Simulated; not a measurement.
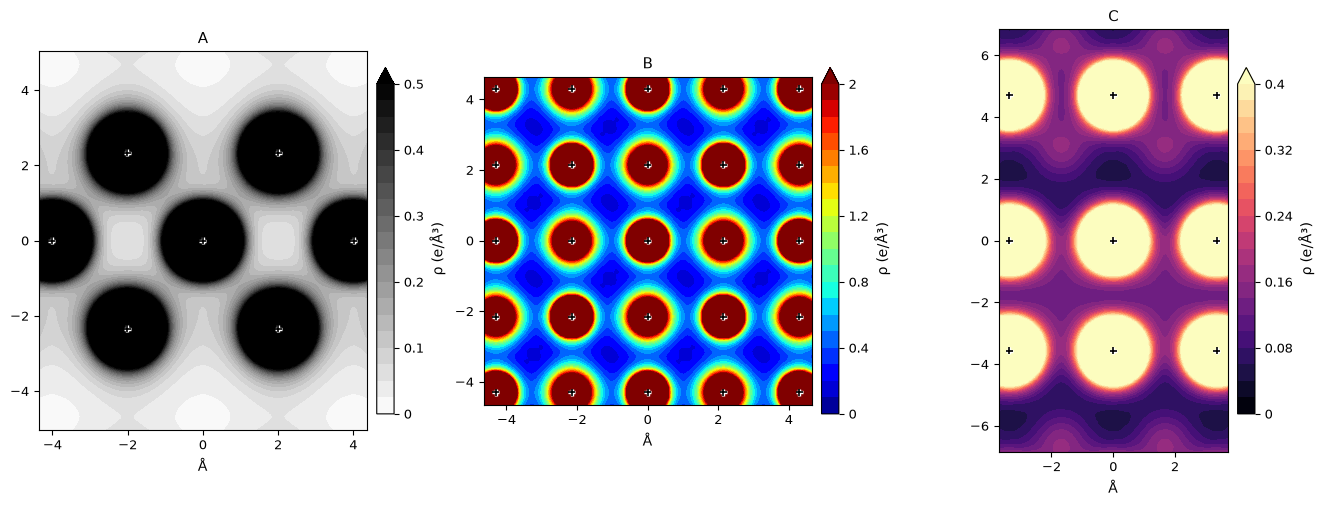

The valence pseudo-density of 3 systems, each on a plane through atoms (crosses mark nuclei in the plane).

Method: Kohn-Sham DFT of a periodic cell, PBE, built-in PAW.

System 1: EuPd$_{2}$, the (100) plane of the conventional cell. Space group I4/mmm; a structure from a database of computed crystals, not necessarily the ambient phase; computed pressure about −4 GPa in this cell; no Hubbard U on the f states and no spin–orbit coupling; spin-polarised.

```
Eu Pd
1.0
     4.01267    0.00000    0.00000
     0.00000    4.01267    0.00000
     0.00000    0.00000    9.36707
Eu Pd
2 4
Direct
  0.00000 0.00000 0.00000
  0.50000 0.50000 0.50000
  0.50000 0.00000 0.25000
  0.00000 0.50000 0.75000
  0.00000 0.50000 0.25000
  0.50000 0.00000 0.75000
```

System 2: GaN, the (010) plane of the conventional cell. Space group Fm-3m; a structure from a database of computed crystals, not necessarily the ambient phase; computed pressure about −4 GPa in this cell.

System 3: Bi$_{2}$Pd, the (100) plane of the conventional cell. Space group I4/mmm; computed pressure about 3 GPa in this cell.

**Which map belongs to which system?**

Panel A is system 1, EuPd$_{2}$: the plane holds Eu and Pd. Eu–Pd (3.08 Å): the density is about 0.17 e/Å³ at the midpoint. Panel B is system 2, GaN: the plane holds Ga and N. Ga–N (2.15 Å): ρ at the midpoint is about 0.48 e/Å³. Panel C is system 3, Bi$_{2}$Pd: the plane holds Bi and Pd. Bi–Bi (3.36 Å): ρ at the midpoint is about 0.17 e/Å³.

Time and hardware: 3 timed runs behind this (PBE single point; inputs of 2 to 3 atoms) took 0.73 to 46 s of wall time each, on 2 threads of Arm Neoverse V1 or Intel Xeon Platinum 8488C (Sapphire Rapids). Launch command: `dft run input.yaml --threads 2 --pin off --max-ram 5120MiB --backend cpu --events-out ev --progress --plain --runs-dir out`. The hosts were shared, so the times are rough. The program was a development build.
